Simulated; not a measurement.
# LaCuSO: which magnetic state does the SCF reach?

How much does the result for LaCuSO depend on the starting moments? The same cell is run from several starts. LaCuSO is taken in the deposited crystal structure (space group P4/nmm), 8 atoms in the cell. Source: COD entry 1532334; the sample's temperature and pressure aren't taken into account.

Computed with an electronic-structure code (DFT PBE+U, PAW, plane waves, scalar-relativistic; U − J = 4.2 eV on Cu d, unless a step's input says otherwise).

## (1) The system as given

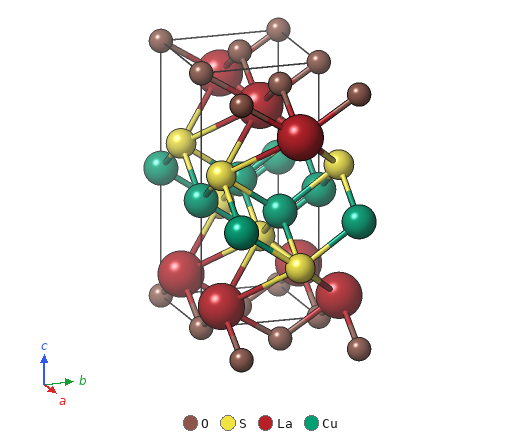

The starting structure, seen slightly off an axis (oxygen brown, sulfur yellow, lanthanum red, copper teal). 2×1×1 cells are drawn. Atoms on the faces are drawn again on the opposite ones.

Structure file:

```xyz
8
Lattice="3.9962 0.0000 0.0000 0.0000 3.9962 0.0000 0.0000 0.0000 8.5174" Properties=species:S:1:pos:R:3 pbc="T T T"
O     1.9981    1.9981    0.0000
O     0.0000    0.0000    0.0000
S     1.9981    0.0000    5.6300
S     0.0000    1.9981    2.8874
La    1.9981    0.0000    1.2589
La    0.0000    1.9981    7.2586
Cu    1.9981    1.9981    4.2587
Cu    0.0000    0.0000    4.2587
```

Atoms are counted from 1 in the order of input.yaml (Cu8 and so on).

Planned first: parallel moments, plain SCF; opposed moments +-, plain SCF; no spin polarisation; spin on, no moments given (the program may seed its own), plain SCF. What is tried next depends on their ends.

A plain SCF has the search for lower states switched off and ends at the first converged state. 

The total moment includes the space between the atomic spheres.

## (2) Parallel moments, plain SCF

input.yaml reads:

```yaml
crystal:
  lattice:
    - [3.99625, 0.0, 0.0]
    - [0.0, 3.99625, 0.0]
    - [0.0, 0.0, 8.51743]
  atoms:
    - { symbol: O, position: [0.5, 0.5, 0.0] }
    - { symbol: O, position: [0.0, 0.0, 0.0] }
    - { symbol: S, position: [0.5, 0.0, 0.661] }
    - { symbol: S, position: [0.0, 0.5, 0.339] }
    - { symbol: La, position: [0.5, 0.0, 0.1478] }
    - { symbol: La, position: [0.0, 0.5, 0.8522] }
    - { symbol: Cu, position: [0.5, 0.5, 0.5], spin: 1.0 }
    - { symbol: Cu, position: [0.0, 0.0, 0.5], spin: 1.0 }
magnetization:
  spin_polarized: true
hamiltonian:
  xc: pbe
  pseudopotentials: { kind: paw }
  hubbard: { sites: [{ species: Cu, l: d, u_eff: 4.2 }] }
basis:
  ecutwfc: 420
kpoints:
  mp_grid: { grid: [5, 5, 3] }
scf:
  occupations: { method: fermi_dirac, width: 0.05 }
  lower_state_search: "off"
output:
  forces: true
  stress: true
```

Log, cut to the lines that bear on the results:

```text
O: projections on atomic orbitals take those of the free atom [He] 2s2 2p4, of charge +0.00 (hamiltonian.pseudopotentials.projection_atoms); the dataset's partial waves leave at most 1.9e-8 of an orbital's norm unspanned inside its sphere
S: projections on atomic orbitals take those of the free atom [Ne] 3s2 3p4, of charge +0.00 (hamiltonian.pseudopotentials.projection_atoms); the dataset's partial waves leave at most 1.6e-7 of an orbital's norm unspanned inside its sphere
La: projections on atomic orbitals take those of the free atom [Kr 4d10] 4f0 5s2 5p6 5d1 6s2, of charge +0.00 (hamiltonian.pseudopotentials.projection_atoms); the dataset's partial waves leave at most 1.9e-5 of an orbital's norm unspanned inside its sphere
Cu: projections on atomic orbitals take those of the free atom [Ne] 3s2 3p6 3d10 4s1, of charge +0.00 (hamiltonian.pseudopotentials.projection_atoms); the dataset's partial waves leave at most 2.0e-6 of an orbital's norm unspanned inside its sphere
[...]
Pseudopotentials: kind: paw
Pseudopotential: O, paw, valence charge 6, recommended cutoff 420 eV (normal), O.paw
Pseudopotential: S, paw, valence charge 6, recommended cutoff 420 eV (normal), S.paw
Pseudopotential: La, paw, valence charge 11, recommended cutoff 420 eV (normal), La.paw
Pseudopotential: Cu, paw, valence charge 19, recommended cutoff 420 eV (normal), Cu.paw
Functional definition: PBE
[...]
Crystal: 8 atoms, lattice volume = 136.023 Å³
[...]
spin-set hold released at iteration 5 (site moments contracting): the magnetisation degrees of freedom join the quasi-Newton model from the next iteration; the mixer history was flushed
[...]
SCF iter  15: F=-28700.256076 eV  HF=-28700.256076 eV  |F-HF|=1.56e-10  |Δ(HF+E_count)|=   5.10e-9  Δρ=2.89e-7 (↑2.81e-7 ↓2.89e-7)  dr2=6.08e-10  dr2_m=1.87e-11  M=0.000 μB ∫|m|=0.000 μB  ethr=1.82e-11  ⟨swp⟩=1.5  Hψ=3230  notcnv=0
WARN: the starting moments were not kept: the SCF closed with an absolute magnetisation of 8.6e-6 μB, where they sum to 2 μB in size (2 sites). That is at most 0.1 of that sum. Measured as dr2_m measures the in/out step, that magnetisation stands 6.1e-12 eV from none, at or under the [...]
SCF converged after 15 iterations
Magnetization: 0.0000 μB (42.0000 up, 42.0000 down)
Absolute magnetization: 0.0000 μB (∫|ρ↑−ρ↓|, with the PAW one-centre terms)
Spin contamination: 0.0000 ħ² per cell (⟨S²⟩ above its minimum at these occupations)
[...]
Free energy (F): -28700.256076 eV
[...]
E sigma→0 (E₀):  -28700.256076 eV
Fermi energy:    12.042930 eV
[...]
--- Forces (eV/Å), atoms counted from 1 ---
  atom   1  O      0.00000000     0.00000000     0.00000000
  atom   2  O      0.00000000     0.00000000     0.00000000
  atom   3  S      0.00000000     0.00000000     0.15765447
  atom   4  S      0.00000000     0.00000000    -0.15765447
  atom   5  La     0.00000000     0.00000000     0.03122051
  atom   6  La     0.00000000     0.00000000    -0.03122051
  atom   7  Cu     0.00000000     0.00000000     0.00000000
  atom   8  Cu     0.00000000     0.00000000     0.00000000
[...]
--- Stress (GPa, compression-positive) ---
        1.281376       0.000000       0.000000
        0.000000       1.281376       0.000000
        0.000000       0.000000       1.919938
  P = ⅓ Tr σ = 1.4942 GPa (14.942 kbar)
Occupation matrices written to <dir>
```

Run time: 14 s. Hardware: 2 threads of an Arm CPU, shared host; peak memory 0.61 GiB.

The state reached is non-magnetic, a gap of 2.07 eV on the k-mesh.

## (3) Opposed moments +-, plain SCF

Changes to input.yaml since step 2:

```diff
@@ -13,3 +13,3 @@
     - { symbol: Cu, position: [0.5, 0.5, 0.5], spin: 1.0 }
-    - { symbol: Cu, position: [0.0, 0.0, 0.5], spin: 1.0 }
+    - { symbol: Cu, position: [0.0, 0.0, 0.5], spin: -1.0 }
 magnetization:
```

Log, cut to the lines that bear on the results:

```text
[... 18 lines as in an earlier run ...]
Symmetry: 8 space group operations
Space group: P-4m2 (ITA 115), of the structure as read, at distance tolerance 5.1e-5 Å
Magnetic group: BNS 129.418 (UNI 1078), of the structure as read, at distance tolerance 5.1e-5 Å
k-points: 12 of 75 (time reversal used)
[... 10 lines as in an earlier run ...]
Starting moments: Σ|m| = 2 μB on 2 of 8 sites
Starting magnetic order: antiferromagnet; an inversion exchanges its spin sublattices: spin-degenerate at every k-point
[... 2 lines as in an earlier run ...]
SCF iter   1: F=—  HF=-28704.375396 eV  |F-HF|=—  |Δ(HF+E_count)|=         —  Δρ=1.10e-1 (↑1.10e-1 ↓1.10e-1)  dr2=7.11e1  dr2_m=5.79e-1  M=0.000 μB ∫|m|=1.371 μB  β_m=0.30  ethr=3.10e-3  ⟨swp⟩=5.2  Hψ=4100  notcnv=0
[...]
[... 1 line as in an earlier run ...]
[...]
[... 1 line as in an earlier run ...]
[...]
spin-set hold released at iteration 6 (site moments contracting): the magnetisation degrees of freedom join the quasi-Newton model from the next iteration; the mixer history was flushed
[...]
SCF iter  16: F=-28700.256075 eV  HF=-28700.256076 eV  |F-HF|=8.62e-10  |Δ(HF+E_count)|=   3.88e-8  Δρ=7.25e-7 (↑7.25e-7 ↓5.37e-7)  dr2=2.80e-9  dr2_m=5.72e-11  M=0.000 μB ∫|m|=0.000 μB  ethr=7.79e-11  ⟨swp⟩=2.9  Hψ=3606  notcnv=0
WARN: the starting moments were not kept: the SCF closed with an absolute magnetisation of 1.3e-5 μB, where they sum to 2 μB in size (2 sites). That is at most 0.1 of that sum. Measured as dr2_m measures the in/out step, that magnetisation stands 2.4e-11 eV from none, at or under the [...]
SCF converged after 16 iterations
Magnetization: 0.0000 μB (42.0000 up, 42.0000 down)
Absolute magnetization: 0.0000 μB (∫|ρ↑−ρ↓|, with the PAW one-centre terms)
Spin contamination: 0.0000 ħ² per cell (⟨S²⟩ above its minimum at these occupations)
[...]
Free energy (F): -28700.256075 eV
[...]
E sigma→0 (E₀):  -28700.256075 eV
Fermi energy:    12.042925 eV
[... 32 lines left out: energy terms, forces, stress ...]
Occupation matrices written to <dir>
```

It took 21 s on 2 threads of an Arm CPU, shared host; peak memory 0.57 GiB.

The run ends in the same state as step 2 (non-magnetic); it took 16 iterations.

## (4) No spin polarisation

Changes to input.yaml since step 3:

```diff
@@ -12,6 +12,4 @@
     - { symbol: La, position: [0.0, 0.5, 0.8522] }
-    - { symbol: Cu, position: [0.5, 0.5, 0.5], spin: 1.0 }
-    - { symbol: Cu, position: [0.0, 0.0, 0.5], spin: -1.0 }
-magnetization:
-  spin_polarized: true
+    - { symbol: Cu, position: [0.5, 0.5, 0.5] }
+    - { symbol: Cu, position: [0.0, 0.0, 0.5] }
 hamiltonian:
```

Log, cut to the lines that bear on the results:

```text
[... 17 lines as in an earlier run ...]
Bands: 50, of which v1, the nominal top of the filled ones, is band 42 counted from 1 (41 counted from 0)
[... 12 lines as in an earlier run ...]
[...]
[... 2 lines as in an earlier run ...]
SCF iter   1: F=—  HF=-28700.874509 eV  |F-HF|=—  |Δ(HF+E_count)|=         —  Δρ=5.86e-2  dr2=4.20e0  ethr=3.10e-3  ⟨swp⟩=6.2  Hψ=2213  notcnv=0
[...]
SCF iter  10: F=-28700.256075 eV  HF=-28700.256075 eV  |F-HF|=2.71e-8  |Δ(HF+E_count)|=   8.15e-8  Δρ=6.22e-6  dr2=8.78e-8  ethr=1.19e-10  ⟨swp⟩=3.9  Hψ=2741  notcnv=0
[...]
SCF converged after 10 iterations
Free energy (F): -28700.256075 eV
[...]
E sigma→0 (E₀):  -28700.256075 eV
Fermi energy:    12.042918 eV
[... 32 lines left out: energy terms, forces, stress ...]
Occupation matrices written to <dir>
```

Run time: 6.2 s. Hardware: 2 threads of an Arm CPU, shared host; peak memory 0.54 GiB.

The run ends in the same state as step 2 (non-magnetic); it took 10 iterations.

## (5) Spin on, no moments given (the program may seed its own), plain SCF

Changes to input.yaml since step 4:

```diff
@@ -28 +28,3 @@
   stress: true
+magnetization:
+  spin_polarized: true
```

Log, cut to the lines that bear on the results:

```text
[... 17 lines as in an earlier run ...]
Bands: 51, of which v1, the nominal top of the filled ones, is band 42 counted from 1 (41 counted from 0)
[... 12 lines as in an earlier run ...]
[...]
[... 2 lines as in an earlier run ...]
SCF iter   1: F=—  HF=-28701.095334 eV  |F-HF|=—  |Δ(HF+E_count)|=         —  Δρ=2.96e-2 (↑2.96e-2 ↓2.96e-2)  dr2=5.37e0  dr2_m=0.00e0  M=0.000 μB ∫|m|=0.000 μB  β_m=0.30  ethr=3.10e-3  ⟨swp⟩=7.5  Hψ=2349  notcnv=0
[...]
[... 1 line as in an earlier run ...]
[...]
SCF iter  14: F=-28700.256075 eV  HF=-28700.256075 eV  |F-HF|=1.92e-9  |Δ(HF+E_count)|=   8.26e-8  Δρ=1.78e-6 (↑1.78e-6 ↓1.78e-6)  dr2=1.88e-8  dr2_m=0.00e0  M=0.000 μB ∫|m|=0.000 μB  ethr=1.19e-10  ⟨swp⟩=4.0  Hψ=2044  notcnv=0
[...]
SCF converged after 14 iterations
Magnetization: 0.0000 μB (42.0000 up, 42.0000 down)
Absolute magnetization: 0.0000 μB (∫|ρ↑−ρ↓|)
Spin contamination: 0.0000 ħ² per cell (⟨S²⟩ above its minimum at these occupations)
Per-site moments (μB) at R_I (Å): [(0.0, 0.974170316526953), (0.0, 0.974170316526953), (0.0, 0.9996624347479216), (0.0, 0.9996624347479216), (0.0, 0.974170316526953), (0.0, 0.974170316526953), (0.0, 0.9996624347479216), (0.0, 0.9996624347479216)]
Free energy (F): -28700.256075 eV
[...]
E sigma→0 (E₀):  -28700.256075 eV
Fermi energy:    12.042947 eV
[... 32 lines left out: energy terms, forces, stress ...]
Occupation matrices written to <dir>
```

It took 7.8 s on 2 threads of an Arm CPU, shared host; peak memory 0.61 GiB.

The run ends in the same state as step 2 (non-magnetic); it took 14 iterations.

## (6) Parallel moments scaled by 0.1, plain SCF

Changes to input.yaml since step 5:

```diff
@@ -12,4 +12,6 @@
     - { symbol: La, position: [0.0, 0.5, 0.8522] }
-    - { symbol: Cu, position: [0.5, 0.5, 0.5] }
-    - { symbol: Cu, position: [0.0, 0.0, 0.5] }
+    - { symbol: Cu, position: [0.5, 0.5, 0.5], spin: 0.1 }
+    - { symbol: Cu, position: [0.0, 0.0, 0.5], spin: 0.1 }
+magnetization:
+  spin_polarized: true
 hamiltonian:
@@ -28,3 +30 @@
   stress: true
-magnetization:
-  spin_polarized: true
```

Log, cut to the lines that bear on the results:

```text
[... 32 lines as in an earlier run ...]
Starting moments: Σ|m| = 0.2 μB on 2 of 8 sites
[... 2 lines as in an earlier run ...]
SCF iter   1: F=—  HF=-28704.329916 eV  |F-HF|=—  |Δ(HF+E_count)|=         —  Δρ=9.03e-2 (↑9.03e-2 ↓8.54e-2)  dr2=4.42e1  dr2_m=1.06e-2  M=0.025 μB ∫|m|=0.167 μB  β_m=0.30  ethr=3.10e-3  ⟨swp⟩=5.4  Hψ=4085  notcnv=0
[...]
[... 1 line as in an earlier run ...]
[...]
[... 1 line as in an earlier run ...]
[...]
spin-set hold released at iteration 6 (site moments contracting): the magnetisation degrees of freedom join the quasi-Newton model from the next iteration; the mixer history was flushed
[...]
SCF iter  15: F=-28700.256076 eV  HF=-28700.256076 eV  |F-HF|=3.71e-10  |Δ(HF+E_count)|=   9.22e-9  Δρ=5.55e-7 (↑5.41e-7 ↓5.55e-7)  dr2=2.93e-9  dr2_m=1.80e-12  M=0.000 μB ∫|m|=0.000 μB  ethr=2.82e-11  ⟨swp⟩=2.0  Hψ=3445  notcnv=0
WARN: the starting moments were not kept: the SCF closed with an absolute magnetisation of 2.9e-6 μB, where they sum to 0.2 μB in size (2 sites). That is at most 0.1 of that sum. Measured as dr2_m measures the in/out step, that magnetisation stands 8.5e-13 eV from none, at or under the [...]
SCF converged after 15 iterations
Magnetization: 0.0000 μB (42.0000 up, 42.0000 down)
Absolute magnetization: 0.0000 μB (∫|ρ↑−ρ↓|, with the PAW one-centre terms)
Spin contamination: 0.0000 ħ² per cell (⟨S²⟩ above its minimum at these occupations)
[...]
Free energy (F): -28700.256076 eV
[...]
E sigma→0 (E₀):  -28700.256076 eV
Fermi energy:    12.042929 eV
[... 32 lines left out: energy terms, forces, stress ...]
Occupation matrices written to <dir>
```

It took 13 s on 2 threads of an Arm CPU, shared host; peak memory 0.61 GiB.

Nothing new: the 15 iterations lead to the state found in step 2 (non-magnetic).

## (7) Moments +- scaled by 1.4, plain SCF

Changes to input.yaml since step 6:

```diff
@@ -12,4 +12,4 @@
     - { symbol: La, position: [0.0, 0.5, 0.8522] }
-    - { symbol: Cu, position: [0.5, 0.5, 0.5], spin: 0.1 }
-    - { symbol: Cu, position: [0.0, 0.0, 0.5], spin: 0.1 }
+    - { symbol: Cu, position: [0.5, 0.5, 0.5], spin: 1.4 }
+    - { symbol: Cu, position: [0.0, 0.0, 0.5], spin: -1.4 }
 magnetization:
```

Log, cut to the lines that bear on the results:

```text
[... 17 lines as in an earlier run ...]
Bands: 53, of which v1, the nominal top of the filled ones, is band 42 counted from 1 (41 counted from 0)
[... 14 lines as in an earlier run ...]
Starting moments: Σ|m| = 2.8 μB on 2 of 8 sites
Starting magnetic order: antiferromagnet; an inversion exchanges its spin sublattices: spin-degenerate at every k-point
[... 2 lines as in an earlier run ...]
SCF iter   1: F=—  HF=-28704.386462 eV  |F-HF|=—  |Δ(HF+E_count)|=         —  Δρ=1.33e-1 (↑1.33e-1 ↓1.33e-1)  dr2=1.14e2  dr2_m=4.23e-1  M=0.000 μB ∫|m|=2.330 μB  β_m=0.30  ethr=3.10e-3  ⟨swp⟩=6.0  Hψ=4282  notcnv=0
[...]
[... 1 line as in an earlier run ...]
[...]
spin-set hold released at iteration 5 (site moments contracting): the magnetisation degrees of freedom join the quasi-Newton model from the next iteration; the mixer history was flushed
[...]
SCF iter  16: F=-28700.256075 eV  HF=-28700.256076 eV  |F-HF|=3.64e-10  |Δ(HF+E_count)|=   1.96e-9  Δρ=7.16e-7 (↑6.19e-7 ↓7.16e-7)  dr2=3.55e-9  dr2_m=4.22e-11  M=0.000 μB ∫|m|=0.000 μB  ethr=5.84e-11  ⟨swp⟩=2.0  Hψ=3508  notcnv=0
WARN: the starting moments were not kept: the SCF closed with an absolute magnetisation of 9.7e-6 μB, where they sum to 2.8 μB in size (2 sites). That is at most 0.1 of that sum. Measured as dr2_m measures the in/out step, that magnetisation stands 1.0e-11 eV from none, at or under the [...]
SCF converged after 16 iterations
Magnetization: 0.0000 μB (42.0000 up, 42.0000 down)
Absolute magnetization: 0.0000 μB (∫|ρ↑−ρ↓|, with the PAW one-centre terms)
Spin contamination: 0.0000 ħ² per cell (⟨S²⟩ above its minimum at these occupations)
[...]
Free energy (F): -28700.256075 eV
[...]
E sigma→0 (E₀):  -28700.256075 eV
Fermi energy:    12.042934 eV
[... 32 lines left out: energy terms, forces, stress ...]
Occupation matrices written to <dir>
```

It took 24 s on 2 threads of an Arm CPU, shared host; peak memory 0.57 GiB.

Nothing new: the 16 iterations lead to the state found in step 2 (non-magnetic).

## (8) A moment on one site alone, plain SCF

Changes to input.yaml since step 7:

```diff
@@ -12,4 +12,4 @@
     - { symbol: La, position: [0.0, 0.5, 0.8522] }
-    - { symbol: Cu, position: [0.5, 0.5, 0.5], spin: 1.4 }
-    - { symbol: Cu, position: [0.0, 0.0, 0.5], spin: -1.4 }
+    - { symbol: Cu, position: [0.5, 0.5, 0.5], spin: 1.0 }
+    - { symbol: Cu, position: [0.0, 0.0, 0.5] }
 magnetization:
```

Log, cut to the lines that bear on the results:

```text
[... 20 lines as in an earlier run ...]
Magnetic group: BNS 115.283 (UNI 943), of the structure as read, at distance tolerance 5.1e-5 Å
[... 11 lines as in an earlier run ...]
Starting moments: Σ|m| = 1 μB on 1 of 8 sites
[... 2 lines as in an earlier run ...]
SCF iter   1: F=—  HF=-28704.345575 eV  |F-HF|=—  |Δ(HF+E_count)|=         —  Δρ=1.08e-1 (↑1.08e-1 ↓9.19e-2)  dr2=5.90e1  dr2_m=2.74e-1  M=0.183 μB ∫|m|=1.092 μB  β_m=0.30  ethr=3.10e-3  ⟨swp⟩=5.2  Hψ=4065  notcnv=0
[...]
[... 1 line as in an earlier run ...]
[...]
[... 1 line as in an earlier run ...]
[...]
spin-set hold released at iteration 6 (site moments contracting): the magnetisation degrees of freedom join the quasi-Newton model from the next iteration; the mixer history was flushed
[...]
SCF iter  17: F=-28700.256076 eV  HF=-28700.256076 eV  |F-HF|=9.82e-11  |Δ(HF+E_count)|=   1.08e-9  Δρ=2.57e-7 (↑2.57e-7 ↓1.95e-7)  dr2=3.78e-10  dr2_m=3.40e-12  M=0.000 μB ∫|m|=0.000 μB  ethr=5.24e-12  ⟨swp⟩=1.2  Hψ=3160  notcnv=0
WARN: the starting moments were not kept: the SCF closed with an absolute magnetisation of 1.3e-6 μB, where they sum to 1 μB in size (1 site). That is at most 0.1 of that sum. Measured as dr2_m measures the in/out step, that magnetisation stands 1.7e-13 eV from none, at or under the [...]
SCF converged after 17 iterations
Magnetization: 0.0000 μB (42.0000 up, 42.0000 down)
Absolute magnetization: 0.0000 μB (∫|ρ↑−ρ↓|, with the PAW one-centre terms)
Spin contamination: 0.0000 ħ² per cell (⟨S²⟩ above its minimum at these occupations)
[...]
Free energy (F): -28700.256076 eV
[...]
E sigma→0 (E₀):  -28700.256076 eV
Fermi energy:    12.042928 eV
[... 32 lines left out: energy terms, forces, stress ...]
Occupation matrices written to <dir>
```

Run time: 23 s. Hardware: 2 threads of an Arm CPU, shared host; peak memory 0.57 GiB.

This is the state of step 2 again (non-magnetic), after 17 iterations.

## (9) The runs side by side

```csv
step,iterations,state,moments of Cu7 Cu8 (μB),total (μB),gap (eV),pressure (GPa),above lowest (meV/atom)
2,15,1,0.00 0.00,0.00,2.07,1.5,0.0
3,16,1,0.00 0.00,0.00,2.07,1.5,0.0
4,10,1,0.00 0.00,0.00,2.07,1.5,0.0
5,14,1,0.00 0.00,0.00,2.07,1.5,0.0
6,15,1,0.00 0.00,0.00,2.07,1.5,0.0
7,16,1,0.00 0.00,0.00,2.07,1.5,0.0
8,17,1,0.00 0.00,0.00,2.07,1.5,0.0
```

States are numbered from the lowest. Starts by step: 2 parallel moments, plain SCF; 3 opposed moments +-, plain SCF; 4 no spin polarisation; 5 spin on, no moments given (the program may seed its own), plain SCF; 6 parallel moments scaled by 0.1, plain SCF; 7 moments +- scaled by 1.4, plain SCF; 8 a moment on one site alone, plain SCF.

The 7 runs of this session took 1.8 min in all, from 6.2 s to 24 s each.

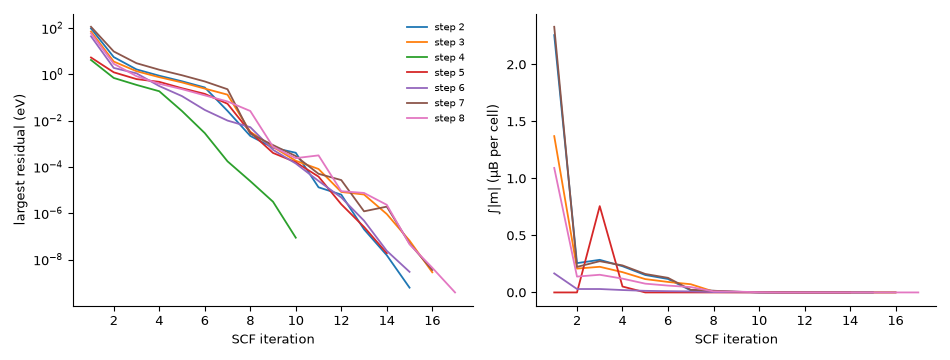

Residual and absolute moment along the iterations.

## (10) Outcome

| quantity | value |
| --- | --- |
| distinct states | 1 from 7 converged runs |
| lowest state from plain starts | non-magnetic |
| total moment | 0.00 μB per cell |
| gap on the k-mesh | 2.07 eV |
| pressure | 1.5 GPa |
| largest force | 0.158 eV/Å |

**Reading.** 7 runs converged, all to one state. Spin polarisation gains nothing here: every starting moment dies out. The search isn't exhaustive: larger magnetic cells and non-collinear orders weren't tried.
